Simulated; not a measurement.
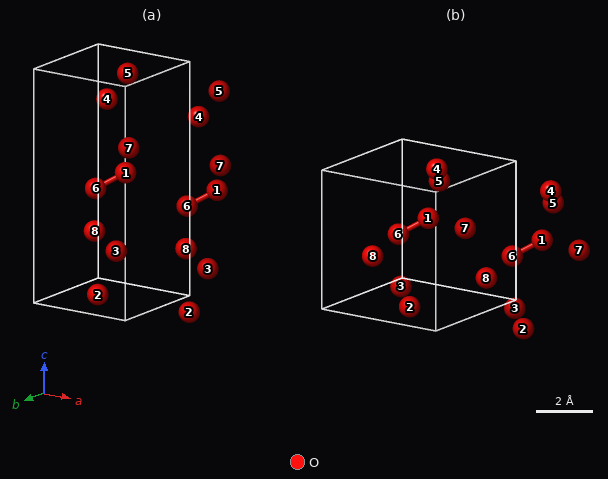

The structure of crystalline O (built on the database_92 type) before (left) and after (right) a relaxation, at one scale.

The picture is a ball-and-stick view of the cell of the calculation, repeated 2 × 1 × 1 with one cell outlined, seen from a free direction.

Case: structure listed in a database for this formula (P4_12_12, No. 92).

The calculation used DFT PBE, scalar-relativistic, plane waves, PAW.

The input:
```yaml
crystal:
  lattice:
    - [4.0441824888, 0.0, 0.0]
    - [0.0, 4.0441824888, 0.0]
    - [0.0, 0.0, 8.7832658222]
  atoms:
    - { symbol: O, position: [0.55591719, 0.3640279, 0.53067136] }
    - { symbol: O, position: [0.44408281, 0.6359721, 0.03067136] }
    - { symbol: O, position: [0.8640279, 0.94408281, 0.28067136] }
    - { symbol: O, position: [0.1359721, 0.05591719, 0.78067136] }
    - { symbol: O, position: [0.6359721, 0.44408281, 0.96932864] }
    - { symbol: O, position: [0.3640279, 0.55591719, 0.46932864] }
    - { symbol: O, position: [0.94408281, 0.8640279, 0.71932864] }
    - { symbol: O, position: [0.05591719, 0.1359721, 0.21932864] }
basis:
  ecutwfc: 420
kpoints:
  mp_grid: { grid: [10, 10, 4] }
hamiltonian:
  xc: pbe
scf:
  occupations: { method: gaussian, width: 0.1 }
output:
  forces: true
  stress: true
  eigenvalues: true
relax:
  adjacent_minimum: "off"
  f_tol: 0.01
  max_steps: 80
  cell: { stress_tol: 0.05 }
```

> What changed between the two?

The run was cut off at its time limit before the relaxation converged, so the last structure is only a point on the way. The largest moves relative to the cell, 0.91 Å, are those of 8 atoms (O1, O2, O3, O4 and others). O5 goes roughly along [2 3 0]. The drawn cell changes as follows: a = b 4.044 → 5.029 Å (+24.4 %), c 8.783 → 5.214 Å (−40.6 %); the volume changes by −8.2 %. The space group stays P4_12_12 (No. 92). Over 44 accepted moves (56 points after the start) the energy falls by 136 meV per atom. Largest force component: 0.22 eV/Å at the start, 0.013 eV/Å at the end. Pressure: −2.23 GPa at the start and 0.04 GPa at the end. The line search rejected the trial steps at points 11, 13, 18, 23, 40, 45 of the run, counted from 0. At 6 points the geometry stayed and the basis and grid were re-selected for the new cell (energy shift of 6.5 meV per atom at most each time).

Cost: the PBE cell relaxation behind this (8 atoms in its input) was stopped at its time limit after 14 min of wall time on one thread (processor not recorded). The program was a development build.
